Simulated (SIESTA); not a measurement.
**MoS₂: 7 runs along one coordinate**

System: MoS₂ (R-3m, 3 atoms in the cell).
Method: Kohn-Sham DFT of a periodic cell, PBEsol, PseudoDojo 0.4 standard, converted to PSML, no spin polarisation (SIESTA 5.4.2).

The 7 runs differ only in the geometry, by an even scaling of the cell at fixed fractional positions. The structure derives from an entry of the Crystallography Open Database.

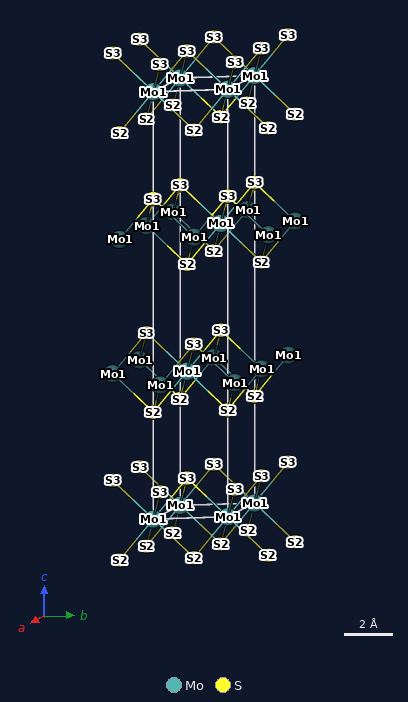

Figure 1. The structure of run 4 (ball-and-stick view of the cell 3 times as large as that of the calculation, set on its symmetry axes, seen slightly off an axis; neighbours outside the cell are drawn fainter; atoms are numbered from 1 in the order of the input). An atom can appear more than once, as a periodic image.

## Input of run 4
```
SystemName                      MoS2
SystemLabel                     MoS2
NumberOfSpecies                 2
NumberOfAtoms                   3
%block ChemicalSpeciesLabel
  1  42 Mo
  2  16 S
%endblock ChemicalSpeciesLabel

LatticeConstant                 1.0 Ang
%block LatticeVectors
     1.5855000000     0.9153888518     6.1149966667
    -1.5855000000     0.9153888518     6.1149966667
     0.0000000000    -1.8307777036     6.1149966667
%endblock LatticeVectors
AtomicCoordinatesFormat         Fractional
%block AtomicCoordinatesAndAtomicSpecies
     0.0000000000     0.0000000000     0.0000000000  1  Mo
     0.2500000000     0.2500000000     0.2500000000  2  S
     0.7500000000     0.7500000000     0.7500000000  2  S
%endblock AtomicCoordinatesAndAtomicSpecies

%block kgrid.MonkhorstPack
   10   0   0  0.0
    0  10   0  0.0
    0   0  10  0.0
%endblock kgrid.MonkhorstPack
XC.Functional                   GGA
XC.Authors                      PBEsol
PAO.BasisSize                   DZP
PAO.EnergyShift                 0.003 Ry
Mesh.Cutoff                     800 Ry
OccupationFunction              FD
ElectronicTemperature           0.05 eV
MaxSCFIterations                120
SCF.MustConverge                false
SCF.Mixer.Method                Pulay
SCF.Mixer.Weight                0.25
SCF.Mixer.History               8
SCF.DM.Tolerance                5.0e-05
SCF.H.Tolerance                 1.0e-03 eV
WriteForces                     true
Charge.Mulliken                 end
Charge.Hirshfeld                end
Charge.Voronoi                  end
SaveRho                         true
SaveElectrostaticPotential      true
%block PAO.Basis
  Mo 5
  n=4 0 2
    3.234 0.000
  n=5 0 2
    8.897 0.000
  n=4 1 2
    3.729 0.000
  n=5 1 1
    8.897
  n=4 2 2
    6.735 0.000
%endblock PAO.Basis
```

Command:
```bash
siesta MoS2.fdf > MoS2.out 2>&1
```

Lattice vectors (Å) and fractional positions of run 4:
```
   1.585500    0.915389    6.114997
  -1.585500    0.915389    6.114997
   0.000000   -1.830778    6.114997
Mo  0.000000  0.000000  0.000000
S   0.250000  0.250000  0.250000
S   0.750000  0.750000  0.750000
```

Run 5 has the same physical settings and fractional positions; its lattice vectors (Å) are:
```
   1.596000    0.921451    6.155495
  -1.596000    0.921451    6.155495
   0.000000   -1.842902    6.155495
```

## Results, with one run withheld

| run | volume per atom (Å³) | free energy per atom, from the lowest run given (meV) | pressure (GPa) |
| --- | --- | --- | --- |
| 1 | 16.685 | 89.11 | 17.83 |
| 2 | 17.040 | 54.55 | 13.45 |
| 3 | 17.395 | 29.21 | 9.49 |
| 4 | 17.750 | 12.21 | 5.93 |
| 5 | 18.105 | ? | ? |
| 6 | 18.460 | 0.00 | −0.20 |
| 7 | 18.815 | 3.42 | −2.82 |

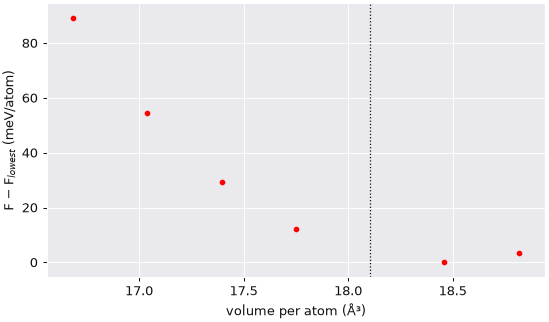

Figure 2. Free energy per atom of the runs given; the dotted line marks run 5.

What should run 5 give?

A cubic polynomial in V^(−2/3) (the Birch–Murnaghan form), fitted to the 6 runs given, misses them by under 0.01 meV per atom. With x = V^(−2/3) − 0.14743 Å⁻², it reads F = 15.553 + 7562 x + 9.2165e+05 x² + 8.2934e+05 x³ (meV per atom). At run 5 it gives 2.71 meV per atom, and the run itself gives 2.72. The slope of the fit gives a pressure −dF/dV of 2.70 GPa there, and the run prints 2.71 GPa. The fit has its minimum at 18.434 Å³ per atom, where V d²F/dV² gives 145 GPa. Cell shape and fractional positions are held, so this is the stiffness under even scaling; the relaxed bulk modulus wasn't computed and can be far lower in a crystal of layers, chains or molecules like this one.

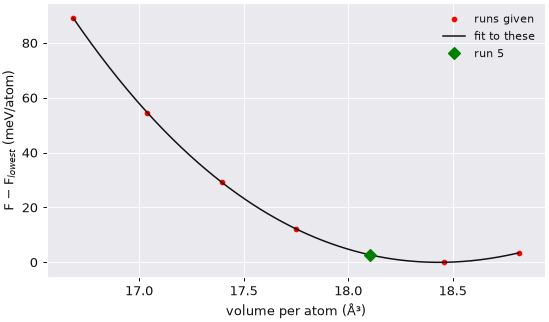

Figure 3. The fit and the withheld run.

## Some lines of the output (run 5)
```
[...]
outcell: Cell volume (Ang**3)        :     54.3150
stepf: Fermi-Dirac step function
siesta: Etot    =     -2503.727150
siesta: FreeEng =     -2503.734617
        iscf     Eharris(eV)        E_KS(eV)     FreeEng(eV)     dDmax    Ef(eV) dHmax(eV)
siesta: E_KS(eV) =            -2513.0826
siesta: E_KS - E_eggbox =     -2513.0826
siesta: Etot    =     -2513.082580
siesta: FreeEng =     -2513.089005
siesta:         Fermi =      -4.699952
siesta: Cell volume =         54.314966 Ang**3
    Orbital volume contribution        =           2.809079 eV
```

Notes: Points of doubt noted for this run: mulliken charges of long orbitals. With a small basis of atomic orbitals these values can differ much from converged plane-wave results.

Run times: 7 timed runs behind this (PBEsol single point; inputs of 3 atoms) needed 4 to 5.4 min of wall time each (median 4.8 min), on one thread of Arm Neoverse V2. The hosts were shared with other jobs, which can slow a run.
